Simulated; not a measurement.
Pt₄H: geometry relaxation (part 1 of 2)

The run: geometry relaxation of Pt₄H (slab, 5 atoms in the cell). Method and program: DFT PBEsol, scalar-relativistic, plane waves, PAW, no spin polarisation.

The structure derives from an entry of the Crystallography Open Database. The input holds or restrains some coordinates. It belongs to a series of runs on one base structure; here: H put at a hollow Pt-Pt-Pt site. Figures and captions count atoms from 1; the log counts them from 0 in places.

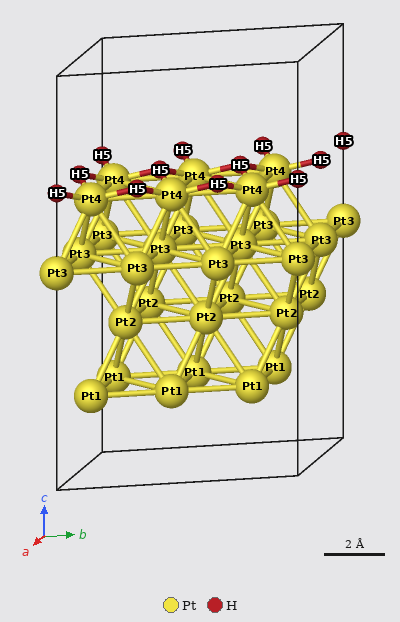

**Figure 1.** The starting structure (ball-and-stick view of the 2 × 3 repeat of the cell, with the vacuum cut short, seen slightly off an axis; atoms are numbered from 1 in the order of the input).

Key numbers:

```json
{"quantity": "outcome", "value": "converged under the restraints of the input"}
{"quantity": "electrons treated", "value": "73"}
{"quantity": "free energy", "value": "−49549.9323 eV"}
{"quantity": "work function, top face", "value": "5.16 eV"}
{"quantity": "work function, bottom face", "value": "5.82 eV"}
{"quantity": "Fermi energy", "value": "4.741 eV"}
{"quantity": "gap on the k-point mesh", "value": "none (metallic)"}
{"quantity": "final volume", "value": "171.41 Å³"}
{"quantity": "work function (upper face)", "value": "5.16 eV"}
{"quantity": "largest force (length of the vector) at the end, held atoms and coordinates included", "value": "0.075 eV/Å"}
{"quantity": "hardware", "value": "2 threads of Intel Xeon @ 2.90GHz (Ice Lake), 32 GiB of memory available, shared host"}
{"quantity": "wall time", "value": "34 s (CPU time 65 s)"}
{"quantity": "peak memory", "value": "0.52 GiB"}
```

The program warns: the exchange-correlation potential is rough where the density is thin. Spin–orbit coupling is left out, which matters for Pt.

The input:
```yaml
crystal:
  lattice:
    - [2.7704872837, 0.0, 0.0]
    - [-1.3852436419, 2.3993123686, 0.0]
    - [0.0, 0.0, 25.7862801841]
  atoms:
    - { symbol: Pt, position: [0.6666666667, 0.3333333333, 0.329632655] }
    - { symbol: Pt, position: [0.3333333333, 0.6666666667, 0.4173573434] }
    - { symbol: Pt, position: [0.0, 0.0, 0.5040837654] }
    - { symbol: Pt, position: [0.6666666667, 0.3333333333, 0.5920075958] }
    - { symbol: H, position: [0.0, 0.0, 0.6106221457] }
basis:
  ecutwfc: 420
kpoints:
  mp_grid: { grid: [12, 12, 1] }
hamiltonian:
  xc: pbesol
scf:
  occupations: { method: gaussian, width: 0.1 }
output:
  forces: true
  eigenvalues: true
  write_density: true
  write_potential: true
  elf: true
  volumetric_format: npy
relax:
  adjacent_minimum: "off"
  f_tol: 0.03
  max_steps: 70
  constraints: [{ sites: [0, 1] }]
efield:
  axis: 3
  dipole_correction: true
  ramp_width: 0.04
```

Command:
```bash
dft run input.yaml --threads 2 --pin off --max-ram 5120MiB --backend cpu --events-out ev --progress --plain --runs-dir out
```

Log:
```
Engine: dft, x86_64-unknown-linux-gnu
Pseudopotentials: kind: paw
Pseudopotential: Pt, paw, valence charge 18, recommended cutoff 420 eV (normal), Pt.paw
Pseudopotential: H, paw, valence charge 1, recommended cutoff 420 eV (normal), H.paw
Functional definition: PBEsol
  exchange = pbesol_x
  correlation = pbesol_c
Crystal: 5 atoms, lattice volume = 171.408 Å³
Basis set: ecut = 420 eV, 3351 PW (Γ), exchange–correlation on 40×40×360 points (8 copies of the dense FFT grid, shifted against one another)
Bands: 44, of which v1, the nominal top of the filled ones, is band 37 counted from 1 (36 counted from 0)
Symmetry: 6 space group operations
Space group: P3m1 (ITA 156), of the structure as read, at distance tolerance 5.6e-5 Å
k-points: 19 of 144 (time reversal used)
Non-local potential: Pt, projectors of the file, l = 0: 3, l = 1: 2, l = 2: 2, l = 3: 1
Non-local potential: H, projectors of the file, l = 0: 2, l = 1: 1
PAW form: soft (Blöchl's): semilocal exchange-correlation on the pseudo side does not see the compensation charge
PAW frozen core: Pt, regenerated for the run's functional, and the local potential with it (the file was generated under x = pbe(κ = 0.804, μ = 0.2195149727645171), c = pbe(β = 0.06672455060314922))
PAW one-centre angular grid: Pt, 590 points (default); XC on 64 Gauss nodes
PAW one-centre angular grid: H, 110 points (default); XC on 64 Gauss nodes
Initial density: superposition of atomic densities (neutral atoms: chi_scale 0, normalization atom), corrected by the library's trained network
Initial wavefunctions: pseudopotential atomic-orbital guess
Functional: x = pbesol(κ = 0.804, μ = 0.12345679012345678), c = pbesol(β = 0.046)
SCF iter   1: F=—  HF=-49549.471530 eV  |F-HF|=—  |Δ(HF+E_count)|=         —  Δρ=1.04e-2  dr2=2.71e0  ethr=1.77e-3  p=-0.012 e·Å  D=-1.29e-2 V/Å  ΔV_dip=0.33 eV  dr2_dipole=1.10e0  V_vac-E_F(+/−)=5.57/5.24 eV  ⟨swp⟩=9.3  Hψ=3920  notcnv=0  defer=2
efield: sawtooth ramp at fractional position 0.9501 (placed from the atoms, in the widest stretch of the axis that holds none; the zero of the levels goes with the place), width 0.0400; the density the first Hamiltonian is built on has a dipole p = -0.012 e·Å; the dipole correction subtracts the counter field D = -1.29e-2 V/Å, which shifts the + side's vacuum level by +0.33 eV against the − side's; the planar-averaged density in the ramp window peaks in size at 6.9e-6 e/Å³
preconditioner: auto → LDOS  [metal: Δε(μ)=0.019 eV  Ē_g=8.081 eV  σ=0.100 eV  W_gap=0.11  n_scr=18 (ndim 8)  ℏωp=18.2 eV  f_vac=0.597  D(μ)=7.73/eV (n_scr^D=76)  β→1.0]
SCF iter   2: F=—  HF=-49549.438908 eV  |F-HF|=—  |Δ(HF+E_count)|=   3.26e-2  Δρ=6.02e-3  dr2=4.93e-1  ethr=1.77e-3  p=0.005 e·Å  D=5.71e-3 V/Å  ΔV_dip=-0.15 eV  dr2_dipole=1.68e-1  V_vac-E_F(+/−)=5.43/5.58 eV  ⟨swp⟩=2.3  Hψ=1090  notcnv=0  defer=23
SCF iter   3: F=—  HF=-49549.430237 eV  |F-HF|=—  |Δ(HF+E_count)|=   8.67e-3  Δρ=3.26e-3  dr2=1.18e-1  ethr=6.76e-4  p=0.007 e·Å  D=7.22e-3 V/Å  ΔV_dip=-0.19 eV  dr2_dipole=5.02e-2  V_vac-E_F(+/−)=5.47/5.65 eV  ⟨swp⟩=2.0  Hψ=907  notcnv=0  defer=29
SCF iter   4: F=—  HF=-49549.424432 eV  |F-HF|=—  |Δ(HF+E_count)|=   5.80e-3  Δρ=6.85e-4  dr2=3.39e-3  ethr=1.62e-4  p=0.013 e·Å  D=1.35e-2 V/Å  ΔV_dip=-0.35 eV  dr2_dipole=1.21e-3  V_vac-E_F(+/−)=5.40/5.74 eV  ⟨swp⟩=2.0  Hψ=1031  notcnv=0  defer=29
SCF iter   5: F=—  HF=-49549.424355 eV  |F-HF|=—  |Δ(HF+E_count)|=   7.66e-5  Δρ=2.93e-4  dr2=5.41e-4  ethr=4.64e-6  p=0.014 e·Å  D=1.43e-2 V/Å  ΔV_dip=-0.37 eV  dr2_dipole=6.01e-6  V_vac-E_F(+/−)=5.39/5.76 eV  ⟨swp⟩=2.2  Hψ=1257  notcnv=0  defer=26
SCF iter   6: F=—  HF=-49549.424338 eV  |F-HF|=—  |Δ(HF+E_count)|=   1.79e-5  Δρ=1.80e-4  dr2=1.41e-4  ethr=7.42e-7  p=0.014 e·Å  D=1.47e-2 V/Å  ΔV_dip=-0.38 eV  dr2_dipole=3.06e-6  V_vac-E_F(+/−)=5.38/5.76 eV  ⟨swp⟩=2.1  Hψ=1165  notcnv=0  defer=26
SCF iter   7: F=—  HF=-49549.424339 eV  |F-HF|=—  |Δ(HF+E_count)|=   1.21e-6  Δρ=1.12e-4  dr2=8.03e-5  ethr=1.94e-7  p=0.014 e·Å  D=1.50e-2 V/Å  ΔV_dip=-0.39 eV  dr2_dipole=2.67e-6  V_vac-E_F(+/−)=5.38/5.77 eV  ⟨swp⟩=1.9  Hψ=1068  notcnv=0  defer=26
SCF iter   8: F=-49549.424322 eV  HF=-49549.424338 eV  |F-HF|=1.53e-5  |Δ(HF+E_count)|=   9.94e-7  Δρ=5.29e-5  dr2=1.81e-5  ethr=3.08e-8  p=0.014 e·Å  D=1.52e-2 V/Å  ΔV_dip=-0.39 eV  dr2_dipole=2.78e-7  V_vac-E_F(+/−)=5.38/5.77 eV  ⟨swp⟩=20.2  Hψ=8544  notcnv=0
SCF 1 converged in 8 iterations: F = -49549.424322 eV  dr2 = 1.81e-5
  greatest PAW one-centre occupation: 1.000 electrons in one spin orbital (limit 2), on the Pt atom at site 1 (counted from 0), in its partial waves of l = 0
relax step   1: F+E_penalty+E_count = -49549.42432245 eV  Δ(F+E_penalty+E_count) = +0.000e0 eV  max|allowed force component| = 1.783e0 eV/Å  Δτ_max = 0.0000 Å  (8 SCF iters, dr2 threshold 2.25e-5 eV, accepted)
Initial density: handed on by an earlier stage of this run
Initial wavefunctions: those handed on with the density
iter 1 solved again at ethr=1.14e-4 eV; its pass at ethr=3.10e-3 eV (dr2=8.36e-2 eV) is discarded
SCF iter   1: F=—  HF=-49549.744737 eV  |F-HF|=—  |Δ(HF+E_count)|=         —  Δρ=6.31e-3  dr2=6.67e-2  ethr=1.14e-4  p=0.014 e·Å  D=1.52e-2 V/Å  ΔV_dip=-0.39 eV  dr2_dipole=5.51e-3  V_vac-E_F(+/−)=5.36/5.75 eV  ⟨swp⟩=2.0  Hψ=3297  notcnv=0  defer=28
efield: sawtooth ramp at fractional position 0.9501 (handed on by an earlier solve), width 0.0400; the density the first Hamiltonian is built on has a dipole p = 0.014 e·Å; the dipole correction subtracts the counter field D = 1.52e-2 V/Å, which shifts the + side's vacuum level by -0.39 eV against the − side's; the planar-averaged density in the ramp window peaks in size at 4.2e-6 e/Å³
preconditioner: auto → LDOS  [metal: Δε(μ)=0.033 eV  Ē_g=8.053 eV  σ=0.100 eV  W_gap=0.18  n_scr=18 (ndim 8)  ℏωp=18.2 eV  f_vac=0.595  D(μ)=7.85/eV (n_scr^D=76)  β→1.0]
SCF iter   2: F=—  HF=-49549.739959 eV  |F-HF|=—  |Δ(HF+E_count)|=   4.78e-3  Δρ=2.37e-3  dr2=2.45e-2  ethr=9.13e-5  p=0.012 e·Å  D=1.23e-2 V/Å  ΔV_dip=-0.32 eV  dr2_dipole=5.68e-3  V_vac-E_F(+/−)=5.47/5.78 eV  ⟨swp⟩=2.1  Hψ=1332  notcnv=0  defer=28
SCF iter   3: F=—  HF=-49549.736368 eV  |F-HF|=—  |Δ(HF+E_count)|=   3.59e-3  Δρ=8.82e-4  dr2=4.29e-3  ethr=3.36e-5  p=0.016 e·Å  D=1.69e-2 V/Å  ΔV_dip=-0.44 eV  dr2_dipole=7.07e-4  V_vac-E_F(+/−)=5.34/5.78 eV  ⟨swp⟩=2.1  Hψ=1338  notcnv=0  defer=29
SCF iter   4: F=—  HF=-49549.735951 eV  |F-HF|=—  |Δ(HF+E_count)|=   4.16e-4  Δρ=2.84e-4  dr2=1.02e-3  ethr=5.87e-6  p=0.016 e·Å  D=1.73e-2 V/Å  ΔV_dip=-0.45 eV  dr2_dipole=3.48e-4  V_vac-E_F(+/−)=5.34/5.79 eV  ⟨swp⟩=2.3  Hψ=1278  notcnv=0  defer=29
SCF iter   5: F=—  HF=-49549.735910 eV  |F-HF|=—  |Δ(HF+E_count)|=   4.14e-5  Δρ=8.90e-5  dr2=1.36e-4  ethr=1.39e-6  p=0.017 e·Å  D=1.78e-2 V/Å  ΔV_dip=-0.46 eV  dr2_dipole=5.93e-5  V_vac-E_F(+/−)=5.33/5.79 eV  ⟨swp⟩=2.0  Hψ=1094  notcnv=0  defer=29
SCF iter   6: F=-49549.735907 eV  HF=-49549.735909 eV  |F-HF|=1.62e-6  |Δ(HF+E_count)|=   1.11e-6  Δρ=4.08e-5  dr2=4.32e-6  ethr=1.37e-7  p=0.017 e·Å  D=1.81e-2 V/Å  ΔV_dip=-0.47 eV  dr2_dipole=2.43e-7  V_vac-E_F(+/−)=5.33/5.79 eV  ⟨swp⟩=19.5  Hψ=8707  notcnv=0
SCF 2 converged in 6 iterations: F = -49549.735907 eV  dr2 = 4.32e-6
relax step   2: F+E_penalty+E_count = -49549.73590714 eV  Δ(F+E_penalty+E_count) = -3.116e-1 eV  max|allowed force component| = 1.206e0 eV/Å  Δτ_max = 0.1904 Å  (6 SCF iters, dr2 threshold 1.00e-4 eV, accepted)
SCF iter   1: F=—  HF=-49549.896942 eV  |F-HF|=—  |Δ(HF+E_count)|=         —  Δρ=6.20e-3  dr2=4.63e-1  ethr=8.80e-4  p=0.017 e·Å  D=1.81e-2 V/Å  ΔV_dip=-0.47 eV  dr2_dipole=1.44e-1  V_vac-E_F(+/−)=5.31/5.77 eV  ⟨swp⟩=5.1  Hψ=2282  notcnv=0  defer=28
efield: sawtooth ramp at fractional position 0.9501 (handed on by an earlier solve), width 0.0400; the density the first Hamiltonian is built on has a dipole p = 0.017 e·Å; the dipole correction subtracts the counter field D = 1.81e-2 V/Å, which shifts the + side's vacuum level by -0.47 eV against the − side's; the planar-averaged density in the ramp window peaks in size at 1.5e-6 e/Å³
preconditioner: auto → LDOS  [metal: Δε(μ)=0.012 eV  Ē_g=7.930 eV  σ=0.100 eV  W_gap=0.07  n_scr=18 (ndim 8)  ℏωp=18.2 eV  f_vac=0.593  D(μ)=7.77/eV (n_scr^D=76)  β→1.0]
SCF iter   2: F=—  HF=-49549.887735 eV  |F-HF|=—  |Δ(HF+E_count)|=   9.21e-3  Δρ=1.67e-3  dr2=3.08e-2  ethr=6.35e-4  p=0.019 e·Å  D=1.97e-2 V/Å  ΔV_dip=-0.51 eV  dr2_dipole=1.18e-2  V_vac-E_F(+/−)=5.28/5.79 eV  ⟨swp⟩=1.8  Hψ=1015  notcnv=0  defer=28
SCF iter   3: F=—  HF=-49549.887938 eV  |F-HF|=—  |Δ(HF+E_count)|=   2.02e-4  Δρ=1.25e-3  dr2=8.97e-3  ethr=4.22e-5  p=0.025 e·Å  D=2.68e-2 V/Å  ΔV_dip=-0.69 eV  dr2_dipole=3.90e-4  V_vac-E_F(+/−)=5.11/5.80 eV  ⟨swp⟩=2.0  Hψ=1261  notcnv=0  defer=28
SCF iter   4: F=—  HF=-49549.886979 eV  |F-HF|=—  |Δ(HF+E_count)|=   9.59e-4  Δρ=3.85e-4  dr2=1.06e-3  ethr=1.23e-5  p=0.022 e·Å  D=2.37e-2 V/Å  ΔV_dip=-0.61 eV  dr2_dipole=2.14e-4  V_vac-E_F(+/−)=5.18/5.80 eV  ⟨swp⟩=2.0  Hψ=1249  notcnv=0  defer=28
SCF iter   5: F=—  HF=-49549.886871 eV  |F-HF|=—  |Δ(HF+E_count)|=   1.08e-4  Δρ=1.06e-4  dr2=1.06e-4  ethr=1.45e-6  p=0.023 e·Å  D=2.45e-2 V/Å  ΔV_dip=-0.63 eV  dr2_dipole=7.00e-6  V_vac-E_F(+/−)=5.17/5.80 eV  ⟨swp⟩=2.4  Hψ=1247  notcnv=0  defer=28
SCF iter   6: F=-49549.886862 eV  HF=-49549.886869 eV  |F-HF|=6.65e-6  |Δ(HF+E_count)|=   1.81e-6  Δρ=4.51e-5  dr2=8.64e-6  ethr=1.24e-7  p=0.023 e·Å  D=2.45e-2 V/Å  ΔV_dip=-0.63 eV  dr2_dipole=6.70e-7  V_vac-E_F(+/−)=5.17/5.80 eV  ⟨swp⟩=20.8  Hψ=8945  notcnv=0
SCF 3 converged in 6 iterations: F = -49549.886862 eV  dr2 = 8.64e-6
relax step   3: F+E_penalty+E_count = -49549.88686216 eV  Δ(F+E_penalty+E_count) = -1.510e-1 eV  max|allowed force component| = 3.857e-1 eV/Å  Δτ_max = 0.1948 Å  (6 SCF iters, dr2 threshold 9.09e-5 eV, accepted)
iter 1 solved again at ethr=4.08e-4 eV; its pass at ethr=3.10e-3 eV (dr2=2.98e-1 eV) is discarded
SCF iter   1: F=—  HF=-49549.969804 eV  |F-HF|=—  |Δ(HF+E_count)|=         —  Δρ=1.14e-2  dr2=2.95e-1  ethr=4.08e-4  p=0.023 e·Å  D=2.45e-2 V/Å  ΔV_dip=-0.63 eV  dr2_dipole=4.30e-2  V_vac-E_F(+/−)=5.19/5.82 eV  ⟨swp⟩=1.8  Hψ=3543  notcnv=0  defer=10
efield: sawtooth ramp at fractional position 0.9501 (handed on by an earlier solve), width 0.0400; the density the first Hamiltonian is built on has a dipole p = 0.023 e·Å; the dipole correction subtracts the counter field D = 2.45e-2 V/Å, which shifts the + side's vacuum level by -0.63 eV against the − side's; the planar-averaged density in the ramp window peaks in size at 3.2e-6 e/Å³
preconditioner: auto → LDOS  [metal: Δε(μ)=0.037 eV  Ē_g=7.768 eV  σ=0.100 eV  W_gap=0.21  n_scr=18 (ndim 8)  ℏωp=18.2 eV  f_vac=0.586  D(μ)=6.95/eV (n_scr^D=52)  β→1.0]
SCF iter   2: F=—  HF=-49549.947734 eV  |F-HF|=—  |Δ(HF+E_count)|=   2.21e-2  Δρ=4.78e-3  dr2=5.10e-2  ethr=4.04e-4  p=0.022 e·Å  D=2.28e-2 V/Å  ΔV_dip=-0.59 eV  dr2_dipole=5.28e-6  V_vac-E_F(+/−)=5.22/5.81 eV  ⟨swp⟩=2.2  Hψ=1500  notcnv=0  defer=10
SCF iter   3: F=—  HF=-49549.936024 eV  |F-HF|=—  |Δ(HF+E_count)|=   1.17e-2  Δρ=1.97e-3  dr2=2.64e-2  ethr=6.98e-5  p=0.019 e·Å  D=1.97e-2 V/Å  ΔV_dip=-0.51 eV  dr2_dipole=1.90e-3  V_vac-E_F(+/−)=5.32/5.83 eV  ⟨swp⟩=2.4  Hψ=1608  notcnv=0  defer=10
SCF iter   4: F=—  HF=-49549.931708 eV  |F-HF|=—  |Δ(HF+E_count)|=   4.32e-3  Δρ=6.35e-4  dr2=1.87e-3  ethr=3.61e-5  p=0.023 e·Å  D=2.45e-2 V/Å  ΔV_dip=-0.63 eV  dr2_dipole=9.41e-5  V_vac-E_F(+/−)=5.19/5.82 eV  ⟨swp⟩=2.0  Hψ=1334  notcnv=0  defer=21
SCF iter   5: F=—  HF=-49549.931480 eV  |F-HF|=—  |Δ(HF+E_count)|=   2.28e-4  Δρ=2.39e-4  dr2=3.32e-4  ethr=2.56e-6  p=0.023 e·Å  D=2.48e-2 V/Å  ΔV_dip=-0.64 eV  dr2_dipole=6.92e-7  V_vac-E_F(+/−)=5.18/5.82 eV  ⟨swp⟩=2.1  Hψ=1264  notcnv=0  defer=27
SCF iter   6: F=—  HF=-49549.931455 eV  |F-HF|=—  |Δ(HF+E_count)|=   2.49e-5  Δρ=1.04e-4  dr2=1.14e-4  ethr=4.55e-7  p=0.024 e·Å  D=2.51e-2 V/Å  ΔV_dip=-0.65 eV  dr2_dipole=1.11e-6  V_vac-E_F(+/−)=5.17/5.82 eV  ⟨swp⟩=2.0  Hψ=1203  notcnv=0  defer=27
SCF iter   7: F=—  HF=-49549.931459 eV  |F-HF|=—  |Δ(HF+E_count)|=   3.53e-6  Δρ=5.86e-5  dr2=3.01e-5  ethr=1.57e-7  p=0.024 e·Å  D=2.52e-2 V/Å  ΔV_dip=-0.65 eV  dr2_dipole=2.84e-6  V_vac-E_F(+/−)=5.17/5.82 eV  ⟨swp⟩=1.2  Hψ=815  notcnv=0  defer=27
SCF iter   8: F=-49549.931454 eV  HF=-49549.931458 eV  |F-HF|=4.28e-6  |Δ(HF+E_count)|=   5.53e-7  Δρ=2.95e-5  dr2=5.11e-6  ethr=2.09e-8  p=0.024 e·Å  D=2.52e-2 V/Å  ΔV_dip=-0.65 eV  dr2_dipole=8.48e-7  V_vac-E_F(+/−)=5.17/5.82 eV  ⟨swp⟩=19.9  Hψ=7934  notcnv=0
SCF 4 converged in 8 iterations: F = -49549.931454 eV  dr2 = 5.11e-6
relax step   4: F+E_penalty+E_count = -49549.93145371 eV  Δ(F+E_penalty+E_count) = -4.459e-2 eV  max|allowed force component| = 8.369e-2 eV/Å  Δτ_max = 0.2000 Å  (8 SCF iters, dr2 threshold 1.52e-5 eV, accepted)
SCF iter   1: F=—  HF=-49549.933019 eV  |F-HF|=—  |Δ(HF+E_count)|=         —  Δρ=1.38e-3  dr2=2.64e-3  ethr=5.17e-5  p=0.024 e·Å  D=2.52e-2 V/Å  ΔV_dip=-0.65 eV  dr2_dipole=1.31e-4  V_vac-E_F(+/−)=5.16/5.81 eV  ⟨swp⟩=2.9  Hψ=1773  notcnv=0  defer=28
efield: sawtooth ramp at fractional position 0.9501 (handed on by an earlier solve), width 0.0400; the density the first Hamiltonian is built on has a dipole p = 0.024 e·Å; the dipole correction subtracts the counter field D = 2.52e-2 V/Å, which shifts the + side's vacuum level by -0.65 eV against the − side's; the planar-averaged density in the ramp window peaks in size at 3.1e-6 e/Å³
preconditioner: auto → LDOS  [metal: Δε(μ)=0.029 eV  Ē_g=7.804 eV  σ=0.100 eV  W_gap=0.16  n_scr=18 (ndim 8)  ℏωp=18.2 eV  f_vac=0.588  D(μ)=7.07/eV (n_scr^D=64)  β→1.0]
SCF iter   2: F=—  HF=-49549.932707 eV  |F-HF|=—  |Δ(HF+E_count)|=   3.12e-4  Δρ=6.58e-4  dr2=1.21e-3  ethr=3.61e-6  p=0.024 e·Å  D=2.50e-2 V/Å  ΔV_dip=-0.65 eV  dr2_dipole=2.28e-5  V_vac-E_F(+/−)=5.17/5.82 eV  ⟨swp⟩=2.8  Hψ=1813  notcnv=0  defer=28
SCF iter   3: F=—  HF=-49549.932407 eV  |F-HF|=—  |Δ(HF+E_count)|=   3.00e-4  Δρ=1.94e-4  dr2=3.68e-4  ethr=1.66e-6  p=0.025 e·Å  D=2.59e-2 V/Å  ΔV_dip=-0.67 eV  dr2_dipole=4.79e-5  V_vac-E_F(+/−)=5.14/5.81 eV  ⟨swp⟩=2.3  Hψ=1435  notcnv=0  defer=28
SCF iter   4: F=—  HF=-49549.932366 eV  |F-HF|=—  |Δ(HF+E_count)|=   4.11e-5  Δρ=6.70e-5  dr2=3.94e-5  ethr=5.04e-7  p=0.024 e·Å  D=2.53e-2 V/Å  ΔV_dip=-0.65 eV  dr2_dipole=4.88e-6  V_vac-E_F(+/−)=5.16/5.81 eV  ⟨swp⟩=2.0  Hψ=1158  notcnv=0  defer=28
SCF iter   5: F=—  HF=-49549.932344 eV  |F-HF|=—  |Δ(HF+E_count)|=   2.16e-5  Δρ=2.91e-5  dr2=7.88e-6  ethr=5.40e-8  p=0.024 e·Å  D=2.52e-2 V/Å  ΔV_dip=-0.65 eV  dr2_dipole=1.40e-7  V_vac-E_F(+/−)=5.16/5.81 eV  ⟨swp⟩=2.1  Hψ=1183  notcnv=0  defer=28
SCF iter   6: F=—  HF=-49549.932344 eV  |F-HF|=—  |Δ(HF+E_count)|=   3.30e-7  Δρ=1.29e-5  dr2=1.59e-6  ethr=1.08e-8  p=0.024 e·Å  D=2.51e-2 V/Å  ΔV_dip=-0.65 eV  dr2_dipole=3.30e-9  V_vac-E_F(+/−)=5.17/5.81 eV  ⟨swp⟩=2.1  Hψ=1175  notcnv=0  defer=28
SCF iter   7: F=—  HF=-49549.932344 eV  |F-HF|=—  |Δ(HF+E_count)|=   3.31e-7  Δρ=6.04e-6  dr2=3.08e-7  ethr=2.18e-9  p=0.024 e·Å  D=2.51e-2 V/Å  ΔV_dip=-0.65 eV  dr2_dipole=3.82e-8  V_vac-E_F(+/−)=5.17/5.81 eV  ⟨swp⟩=1.8  Hψ=1010  notcnv=0  defer=28
SCF iter   8: F=-49549.932344 eV  HF=-49549.932344 eV  |F-HF|=8.61e-8  |Δ(HF+E_count)|=   6.22e-8  Δρ=2.08e-6  dr2=8.49e-8  ethr=1.37e-10  p=0.024 e·Å  D=2.51e-2 V/Å  ΔV_dip=-0.65 eV  dr2_dipole=2.04e-8  V_vac-E_F(+/−)=5.17/5.81 eV  ⟨swp⟩=17.9  Hψ=6756  notcnv=0
SCF 5 converged in 8 iterations: F = -49549.932344 eV  dr2 = 8.49e-8
relax step   5: F+E_penalty+E_count = -49549.93234409 eV  Δ(F+E_penalty+E_count) = -8.904e-4 eV  max|allowed force component| = 2.449e-3 eV/Å  Δτ_max = 0.0203 Å  (8 SCF iters, accepted)
```
